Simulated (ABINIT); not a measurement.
# Run report: TiPd₂, optical-spectrum calculation (part 1 of 2)

The run: optical-spectrum calculation of TiPd₂ (I4/mmm, 3 atoms in the cell). Method and program: Kohn-Sham DFT of a periodic cell, PBEsol, PseudoDojo NC SR PBEsol v0.4.1 standard, no spin polarisation (ABINIT 10.8.3).

The structure derives from a Materials Project entry.

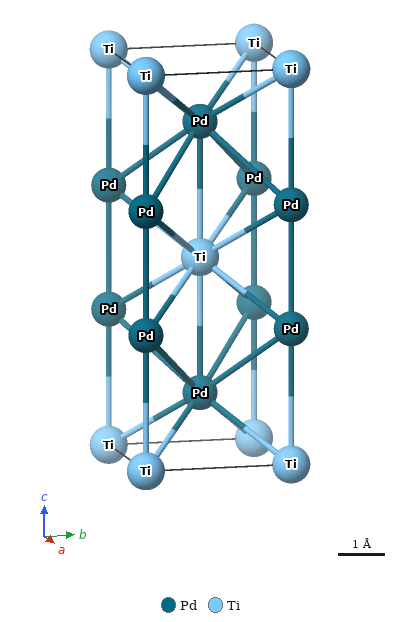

The input geometry (ball-and-stick view of the cell 2 times as large as that of the calculation, set on its symmetry axes, seen slightly off an axis). An atom can appear more than once, as a periodic image.

Results in brief

| quantity | value |
| --- | --- |
| outcome | converged |
| space group (tolerance 0.01 Å) | I4/mmm (139) |
| electrons treated | 48 |
| free energy | −8955.0788 eV |
| Fermi energy | 11.655 eV |
| gap on the k-point mesh | none (metallic) |
| pressure | −8.55 GPa |
| largest force (length of the vector) | 0.089 eV/Å |
| hardware | 4 threads of Intel Xeon (Sapphire Rapids), 32 GiB of memory available, shared host |
| wall time | 13 min (CPU time 51 min) |
| peak memory | 5.5 GiB |

Remarks

Further notes kept with the run: Slow version without MPI-IO support. Processors send data to master. Points of doubt noted for this run: no intraband term. The cell is under a tension of 8.6 GPa at this level, so it is not at its volume of zero pressure.

Input file
```
# Datasets
ndtset 3

# Pseudopotentials
pp_dirpath "./"
pseudos "Pd.upf, Ti.upf"

# Structure
acell 3*1.0 Angstrom
rprim
    -1.6373980000     1.6373980000     4.3882330000
     1.6373980000    -1.6373980000     4.3882330000
     1.6373980000     1.6373980000    -4.3882330000
ntypat 2
znucl 46 22
natom 3
typat 1 1 2
xred
   0.3431350000   0.3431350000            0.0
   0.6568650000   0.6568650000            0.0
            0.0            0.0            0.0

# Plane-wave basis
ecut 42.0

# k points
ngkpt 12 12 12
nshiftk 1
shiftk 0.0 0.0 0.0
istwfk *1

# Exchange and correlation
ixc -116133

# Bands and occupations
occopt 4
tsmear 0.1 eV

# SCF cycle
nstep 80

# Output
iomode 3
prteig 0
prtebands 0

# Dataset 1: ground state
nband1 29
tolvrs1 1.0e-12
prtden1 1
prtwf1 0
kptopt1 1

# Dataset 2: empty bands at fixed density
iscf2 -3
getden2 1
nband2 34
nbdbuf2 4
tolwfr2 1.0e-12
nstep2 120
prtden2 0
kptopt2 1

# Dataset 3: wave functions and velocity matrix elements in the full zone
optdriver3 8
wfk_task3 "wfk_optics_fullbz"
getwfk3 2
nband3 30
kptopt3 1
prtevk3 1
inclvkb3 2
```

File optic.abi
```
&FILES
 ddkfile_1 = 'runo_DS3_1_EVK.nc',
 ddkfile_2 = 'runo_DS3_2_EVK.nc',
 ddkfile_3 = 'runo_DS3_3_EVK.nc',
 wfkfile = 'runo_DS3_WFK.nc'
/
&PARAMETERS
 broadening = 0.001837,
 domega = 0.002,
 maxomega = 0.8,
 scissor = 0.000000,
 tolerance = 0.002
/
&COMPUTATIONS
 num_lin_comp = 2,
 lin_comp = 11,33,
 num_nonlin_comp = 0
/
```

Run as:
```bash
mpirun --bind-to none -np 4 abinit run.abi > log 2>&1
optic optic.abi > optic.log 2>&1
```

What the program printed
```
.Version 10.8.3 of ABINIT
 DATASET    1 : space group I4/m m m (#139); Bravais tI (body-center tetrag.)
================================================================================
 Values of the parameters that define the memory need for DATASET  1.
     intxc =       0    ionmov =       0      iscf =       7    lmnmax =       6
     lnmax =       6     mgfft =      60  mpssoang =       3    mqgrid =    3001
     natom =       3  nloc_mem =       1    nspden =       1   nspinor =       1
    nsppol =       1      nsym =      16    n1xccc =    2501    ntypat =       2
    occopt =       4   xclevel =       2
       mpw =        4156          nfft =      216000          nkpt =         163
================================================================================
================================================================================

 DATASET    2 : space group I4/m m m (#139); Bravais tI (body-center tetrag.)
================================================================================
 Values of the parameters that define the memory need for DATASET  2.
     intxc =       0    ionmov =       0      iscf =      -3    lmnmax =       6
     lnmax =       6     mgfft =      60  mpssoang =       3    mqgrid =    3001
     natom =       3  nloc_mem =       1    nspden =       1   nspinor =       1
    nsppol =       1      nsym =      16    n1xccc =    2501    ntypat =       2
    occopt =       4   xclevel =       2
       mpw =        4156          nfft =      216000          nkpt =         163
================================================================================
================================================================================

 DATASET    3 : space group I4/m m m (#139); Bravais tI (body-center tetrag.)
================================================================================
 Values of the parameters that define the memory need for DATASET  3.
     intxc =       0    ionmov =       0      iscf =       7    lmnmax =       6
     lnmax =       6     mgfft =      60  mpssoang =       3    mqgrid =    3001
     natom =       3  nloc_mem =       1    nspden =       1   nspinor =       1
    nsppol =       1      nsym =      16    n1xccc =    2501    ntypat =       2
    occopt =       4   xclevel =       2
       mpw =        4156          nfft =      216000          nkpt =         163
================================================================================
================================================================================

--------------------------------------------------------------------------------
------------- Echo of variables that govern the present computation ------------
--------------------------------------------------------------------------------
 -outvars: echo values of preprocessed input variables --------
            acell      1.8897261259E+00  1.8897261259E+00  1.8897261259E+00 Bohr
              amu      1.06420000E+02  4.78800000E+01
             ecut      4.20000000E+01 Hartree
           getden1          0
           getden2          1
           getden3          0
           getwfk1          0
           getwfk2          0
           getwfk3          2
             iscf1          7
             iscf2         -3
             iscf3          7
                       outvar_i_n : Printing only first  50 k-points.
              ixc     -116133
           jdtset        1    2    3
                       outvar_i_n : Printing only first  50 k-points.
         kptrlatt       12    0    0      0   12    0      0    0   12
          kptrlen      7.42616107E+01
            natom           3
            nband1         29
            nband2         34
            nband3         30
           nbdbuf1          0
           nbdbuf2          4
           nbdbuf3          0
           ndtset           3
            ngfft          60      60      60
             nkpt         163
            nstep1         80
            nstep2        120
            nstep3         80
             nsym          16
           ntypat           2
                       prtocc : prtvol=0, do not print more k-points.
                       prtocc : prtvol=0, do not print more k-points.
                       prtocc : prtvol=0, do not print more k-points.
           occopt           4
        optdriver1          0
        optdriver2          0
        optdriver3          8
           prtden1          1
           prtden2          0
           prtden3          1
        prtebands           0
           prteig           0
           prtevk1          0
           prtevk2          0
           prtevk3          1
            prtwf1          0
            prtwf2          1
            prtwf3          1
            rprim     -1.6373980000E+00  1.6373980000E+00  4.3882330000E+00
                       1.6373980000E+00 -1.6373980000E+00  4.3882330000E+00
                       1.6373980000E+00  1.6373980000E+00 -4.3882330000E+00
          spgroup         139
           tolvrs1     1.00000000E-12
           tolvrs2     0.00000000E+00
           tolvrs3     0.00000000E+00
           tolwfr1     0.00000000E+00
           tolwfr2     1.00000000E-12
           tolwfr3     0.00000000E+00
           tsmear      3.67493222E-03 Hartree
            typat      1  1  2
         wfk_task1          0
         wfk_task2          0
         wfk_task3          7
                       outvars : Printing only first  50 k-points.
           xangst     -4.9638204615E-17  4.4183553963E-17  3.0115126609E+00
                      -1.0241809415E-16  9.1976229867E-17  5.7649533391E+00
                       0.0000000000E+00  0.0000000000E+00  0.0000000000E+00
            xcart     -9.3802612105E-17  8.3494816260E-17  5.6909341538E+00
                      -1.9354214828E-16  1.7380988454E-16  1.0894182940E+01
                       0.0000000000E+00  0.0000000000E+00  0.0000000000E+00
             xred      3.4313500000E-01  3.4313500000E-01 -1.6656459371E-18
                       6.5686500000E-01  6.5686500000E-01 -3.1885541214E-18
                       0.0000000000E+00  0.0000000000E+00  0.0000000000E+00
            znucl       46.00000   22.00000

================================================================================

 chkinp: Checking input parameters for consistency, jdtset=   1.

 chkinp: Checking input parameters for consistency, jdtset=   2.

 chkinp: Checking input parameters for consistency, jdtset=   3.

================================================================================
== DATASET  1 ==================================================================

--- !DatasetInfo
iteration_state: {dtset: 1, }
dimensions: {natom: 3, nkpt: 163, mband: 29, nsppol: 1, nspinor: 1, nspden: 1, mpw: 4156, }
cutoff_energies: {ecut:  42.0, pawecutdg:  -1.0, }
electrons: {nelect:   4.80000000E+01, charge:   0.00000000E+00, occopt:   4.00000000E+00, tsmear:   3.67493222E-03, }
meta: {optdriver: 0, ionmov: 0, optcell: 0, iscf: 7, paral_kgb: 0, }
...

 Real(R)+Recip(G) space primitive vectors, cartesian coordinates (Bohr,Bohr^-1):
 R(1)= -3.0942338  3.0942338  8.2925585  G(1)=  0.0000000  0.1615909  0.0602950
 R(2)=  3.0942338 -3.0942338  8.2925585  G(2)=  0.1615909  0.0000000  0.0602950
 R(3)=  3.0942338  3.0942338 -8.2925585  G(3)=  0.1615909  0.1615909  0.0000000
 Unit cell volume ucvol=  3.1758120E+02 bohr^3
 Angles (23,13,12)=  1.41461761E+02  1.41461761E+02  5.56404026E+01 degrees

 getcut: wavevector=  0.0000  0.0000  0.0000  ngfft=  60  60  60
         ecut(hartree)=     42.000   => boxcut(ratio)=   2.19487

--- Pseudopotential description ------------------------------------------------
- pspini: atom type   1  psp file is ./Pd.upf
  46.00000  18.00000  180301                  znucl, zion, pspdat
12 -116133 2 -1 1238                          pspcod,pspxc,lmax,lloc,mmax
     nproj     2     2     2

- pspini: atom type   2  psp file is ./Ti.upf
  22.00000  12.00000  180301                  znucl, zion, pspdat
12 -116133 2 -1 1586                          pspcod,pspxc,lmax,lloc,mmax
     nproj     2     2     2

   3.22149200E+03                                ecore*ucvol(ha*bohr**3)
--------------------------------------------------------------------------------

================================================================================

--- !BeginCycle
iteration_state: {dtset: 1, }
solver: {iscf: 7, nstep: 80, nline: 4, wfoptalg: 0, }
tolerances: {tolvrs: 1.00E-12, }
...

     iter   Etot(hartree)      deltaE(h)  residm     vres2
 ETOT  1  -325.98192601114    -3.260E+02 2.752E-01 5.171E+04
 ETOT  2  -324.29790502891     1.684E+00 1.633E-01 1.060E+05
 ETOT  3  -328.12126200438    -3.823E+00 1.134E-01 2.149E+04
 ETOT  4  -328.57329129402    -4.520E-01 1.492E-01 1.103E+04
 ETOT  5  -328.77005952342    -1.968E-01 2.362E-01 5.632E+03
 ETOT  6  -328.98931961036    -2.193E-01 4.762E-02 2.080E+03
 ETOT  7  -329.07338065593    -8.406E-02 2.320E-01 3.781E+02
 ETOT  8  -329.09213059885    -1.875E-02 1.787E-02 1.758E+01
 ETOT  9  -329.09301043279    -8.798E-04 1.441E-02 1.157E+00
 ETOT 10  -329.09305775942    -4.733E-05 1.535E-02 3.435E-01
 ETOT 11  -329.09307612243    -1.836E-05 5.628E-03 1.172E-02
 ETOT 12  -329.09307672652    -6.041E-07 4.000E-03 1.885E-03
 ETOT 13  -329.09307683241    -1.059E-07 3.033E-03 5.730E-05
 ETOT 14  -329.09307683629    -3.881E-09 3.187E-03 3.616E-07
 ETOT 15  -329.09307683644    -1.510E-10 3.901E-03 5.858E-08
 ETOT 16  -329.09307683646    -2.052E-11 2.590E-03 9.137E-10
 ETOT 17  -329.09307683647    -6.423E-12 3.501E-03 5.655E-11
 ETOT 18  -329.09307683648    -4.093E-12 1.235E-03 1.061E-10
 ETOT 19  -329.09307683649    -1.239E-11 2.069E-03 3.862E-13

 At SCF step   19       vres2   =  3.86E-13 < tolvrs=  1.00E-12 =>converged.

 Cartesian components of stress tensor (hartree/bohr^3)
  sigma(1 1)=  2.83081911E-04  sigma(3 2)=  0.00000000E+00
  sigma(2 2)=  2.83081911E-04  sigma(3 1)=  0.00000000E+00
  sigma(3 3)=  3.05948653E-04  sigma(2 1)=  0.00000000E+00
```
